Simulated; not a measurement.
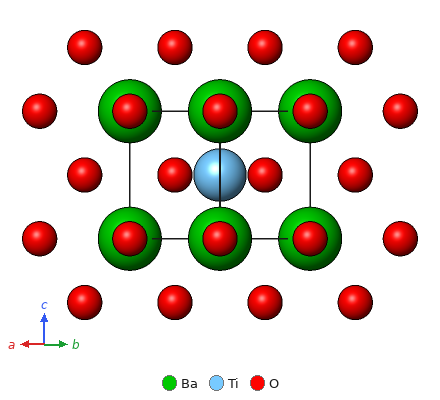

BaTiO3 (Pm-3m, No. 221): the geometry relaxed (final pressure about 5 GPa) with DFT, PAW plane waves, r2scan.

```xyz
5
Lattice="3.9595 0.0000 0.0000 0.0000 3.9595 0.0000 0.0000 0.0000 3.9595" Properties=species:S:1:pos:R:3 pbc="T T T"
Ba    0.0000    0.0000    0.0000
Ti    1.9798    1.9798    1.9798
O     1.9798    1.9798    0.0000
O     0.0000    1.9798    1.9798
O     1.9798    0.0000    1.9798
```

### What will a projected-potential map along [110] show? Computed as the sum of neutral-atom potentials (tabulated electron scattering factors, B = 0.5 Å²) projected along the beam and smoothed by 0.25 Å; brighter is more positive.

The columns repeat on a rectangular net of 2.80 × 3.96 Å (plane group p2mm). The brightest columns hold 1 Ba + 1 O per repeat; in falling brightness follow 1 Ti (about 40 %), 2 O (about 35 %). Brightness is counted from the darkest point of the image. The closest visible columns (Ti and O) are 1.40 Å apart in projection. Along the beam the structure repeats every 5.60 Å (by the cell; the image doesn't show it).

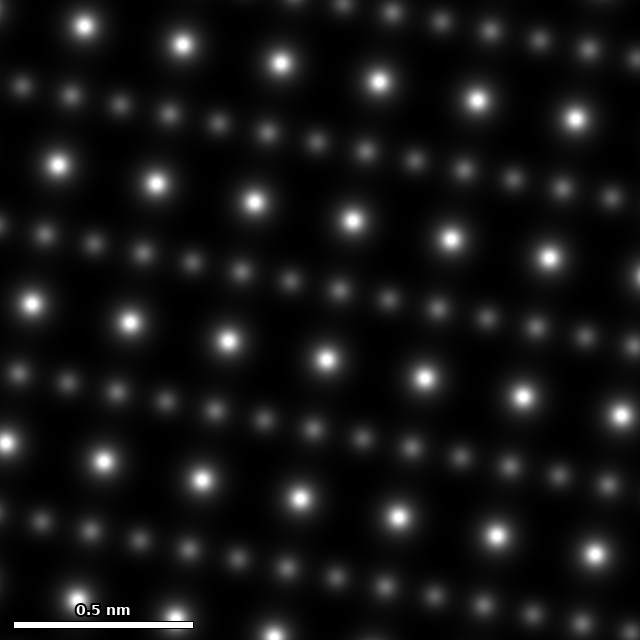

The simulated image.

Timing: the run behind this (10 atoms in its input) took 95 s of wall time on 2 threads (processor not recorded). Launch command: `dft run input.yaml --threads 2 --pin off --max-ram 4096MiB --backend cpu --events-out ev --progress --plain --runs-dir out`. The program was a development build.
